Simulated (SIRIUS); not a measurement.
**Energy of BiClO along an even scaling of the cell**

System: BiClO (6 atoms in the cell).
Method: Kohn-Sham DFT of a periodic cell, PBEsol, dojo-sr-pbesol-0.4.1-standard, no spin polarisation (SIRIUS 7.12.0).

The 7 runs differ only in the geometry, by an even scaling of the cell at fixed fractional positions. The structure derives from an entry of the Crystallography Open Database.

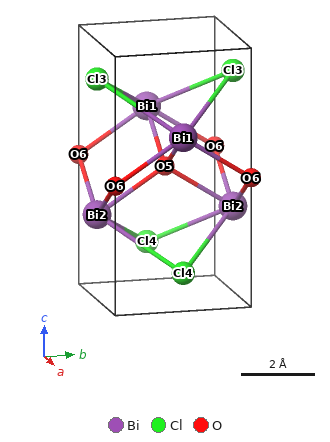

Figure 1. The structure of run 4 (ball-and-stick view of the cell of the calculation, seen slightly off an axis; atoms are numbered from 1 in the order of the input). An atom can appear more than once, as a periodic image.

### Input of run 4
```
{
  "control": {
    "processing_unit": "cpu",
    "verbosity": 2,
    "num_bands_to_print": 39,
    "print_forces": true,
    "print_stress": true
  },
  "parameters": {
    "electronic_structure_method": "pseudopotential",
    "xc_functionals": ["XC_GGA_X_PBE_SOL", "XC_GGA_C_PBE_SOL"],
    "gk_cutoff": 9.2,
    "pw_cutoff": 18.4,
    "ngridk": [7, 7, 4],
    "shiftk": [0, 0, 0],
    "smearing": "fermi_dirac",
    "smearing_width": 0.0018374661,
    "num_bands": 39,
    "num_mag_dims": 0,
    "num_dft_iter": 100,
    "energy_tol": 1e-08,
    "density_tol": 1e-06
  },
  "iterative_solver": {
    "type": "davidson",
    "min_tolerance": 1e-10
  },
  "mixer": {
    "type": "anderson",
    "beta": 0.7,
    "max_history": 8
  },
  "settings": {
    "tol_ne": 1e-10,
    "pseudo_grid_cutoff": 6.5
  },
  "unit_cell": {
    "lattice_vectors": [
      [7.342549754495, 0.0, 0.0],
      [0.0, 7.342549754495, 0.0],
      [0.0, 0.0, 13.887408317262]
    ],
    "atom_coordinate_units": "lattice",
    "atom_types": ["Bi", "Cl", "O"],
    "atom_files": {
      "O": "O.json",
      "Bi": "Bi.json",
      "Cl": "Cl.json"
    },
    "atoms": {
      "Bi": [
        [0.0, 0.5, 0.67096],
        [0.5, 0.0, 0.32904]
      ],
      "Cl": [
        [0.5, 0.0, 0.8528],
        [0.0, 0.5, 0.1472]
      ],
      "O": [
        [0.5, 0.5, 0.5],
        [0.0, 0.0, 0.5]
      ]
    }
  }
}
```

Command:
```bash
upf_to_json O.upf
upf_to_json Bi.upf
upf_to_json Cl.upf
OMP_NUM_THREADS=4 sirius.scf --input=sirius.json --output=out.json --task=0
```

Run 5 differs from it as follows:
```diff
-      [7.342549754495, 0.0, 0.0],
-      [0.0, 7.342549754495, 0.0],
-      [0.0, 0.0, 13.887408317262]
+      [7.391177328906, 0.0, 0.0],
+      [0.0, 7.391177328906, 0.0],
+      [0.0, 0.0, 13.979380589116]
```

### Results, with one run withheld

```tsv
run	volume per atom (Å³)	free energy per atom, from the lowest run given (meV)	pressure (GPa)	gap on the mesh (eV)
1	17.382	25.54	7.49	2.52
2	17.752	11.37	4.81	2.52
3	18.121	3.06	2.41	2.52
4	18.491	0.00	0.26	2.51
5	18.861	?	?	?
6	19.231	7.48	−3.39	2.49
7	19.601	17.09	−4.93	2.48
```

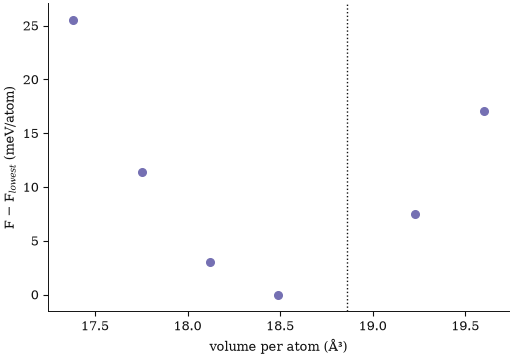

Figure 2. Free energy per atom of the runs given; the dotted line marks run 5.

Estimate the energy of run 5 from the others.

A cubic polynomial in V^(−2/3) (the Birch–Murnaghan form), fitted to the 6 runs given, misses them by at most 0.01 meV per atom. With x = V^(−2/3) − 0.14347 Å⁻², it reads F = 0.28931 + 925.39 x + 6.4425e+05 x² + 1.2299e+06 x³ (meV per atom). At run 5 it gives 1.63 meV per atom, and the run itself gives 1.63. The slope of the fit gives a pressure −dF/dV of −1.65 GPa there, and the run prints −1.66 GPa. The fit has its minimum at 18.541 Å³ per atom, where V d²F/dV² gives 100 GPa. Cell shape and fractional positions are held, so this is the stiffness under even scaling; the relaxed bulk modulus wasn't computed and can be far lower in a crystal of layers, chains or molecules like this one. The gap on the mesh lies between 2.48 eV (run 7) and 2.52 eV (run 2); run 5 has 2.51 eV. These are gaps of this functional on this mesh, which can miss the band edges; they aren't the measured gap.

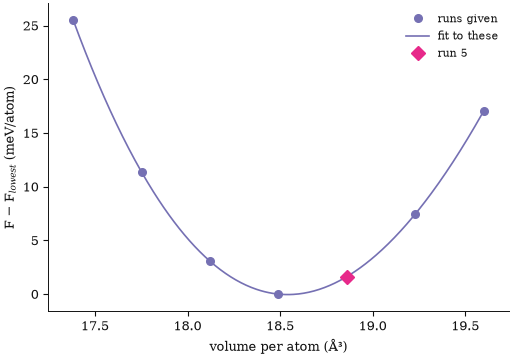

Figure 3. The fit and the withheld run.

### Some lines of the output (run 5)
```
[...]
[find] Total energy                   :    -229.66382006 (Ha),    -459.32764013 (Ry)
[find] Free energy (E-TS)             :    -229.66382006 (Ha),    -459.32764013 (Ry)
[find] band gap (eV)                  :       2.50550993
[find] Efermi                         :       0.32907683
[find] Total energy                   :    -229.66382007 (Ha),    -459.32764013 (Ry)
[find] Free energy (E-TS)             :    -229.66382007 (Ha),    -459.32764013 (Ry)
[find] band gap (eV)                  :       2.50549705
[find] Efermi                         :       0.32907318
[find] Total energy                   :    -229.66382007 (Ha),    -459.32764014 (Ry)
[find] Free energy (E-TS)             :    -229.66382007 (Ha),    -459.32764014 (Ry)
[find] band gap (eV)                  :       2.50549465
[find] Efermi                         :       0.32907253
[find] band gap (eV)                  :       2.50549108
[find] Efermi                         :       0.32906885
```

Notes: Spin–orbit coupling is left out, which matters for Bi.

Cost: 7 timed runs behind this (PBEsol single point; inputs of 6 atoms) needed 63 to 77 s of wall time each (median 69 s), on 4 threads of Intel Xeon 6975P-C (Granite Rapids). The hosts were shared with other jobs.
